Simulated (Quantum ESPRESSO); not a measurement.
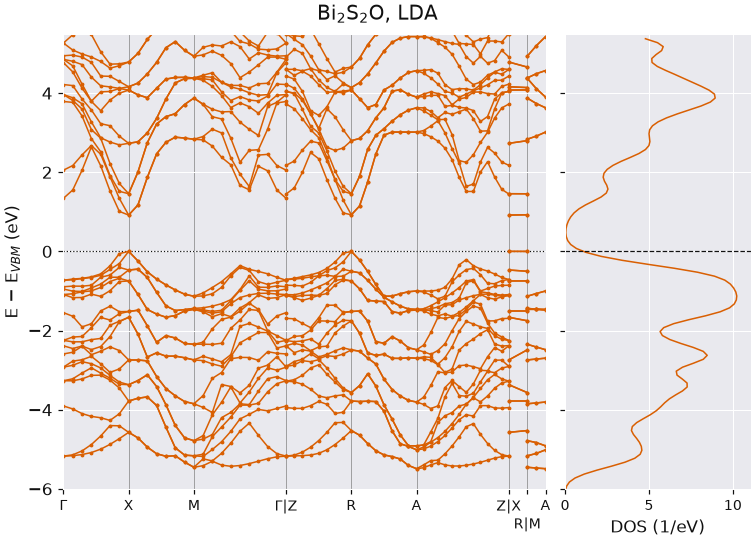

Band structure and density of states of Bi₂S₂O, space group P4/nmm, 10 atoms in the cell (a = 3.954 Å, c = 14.051 Å (tetragonal axes)). Quantum ESPRESSO 7.5; LDA, PseudoDojo 0.4.1 SR LDA standard, no spin polarisation, no spin-orbit coupling, 7×7×2 k mesh, 1143 eV cutoff. Energies are counted from the top of the valence band. The DOS curve is built from the levels of the k mesh with Gaussians 0.55 eV wide, which also blur the band edges; ripples of that width can come from the mesh.

A semiconductor. The gap along this path is 0.92 eV and direct: both edges lie at X. At R the lowest conduction band lies only 0.01 eV higher. Two bands meet at the valence-band top at X: it is doubly degenerate (spin aside). The top valence band spans 1.1 eV and the lowest conduction band 2.1 eV. The direct gaps are 0.93 eV at R, 4.01 eV at A and 2.07 eV at Γ.

Spin-orbit coupling is left out, which matters for Bi. The cell is at −3 GPa in this functional. The cell comes from a database of computed structures, and whether it is the stable form of this composition wasn't checked.

Time and hardware: the LDA band structure behind this (10 atoms in its input) took 35 min of wall time on 2 MPI ranks of Arm Neoverse N1. The host was shared with other jobs.
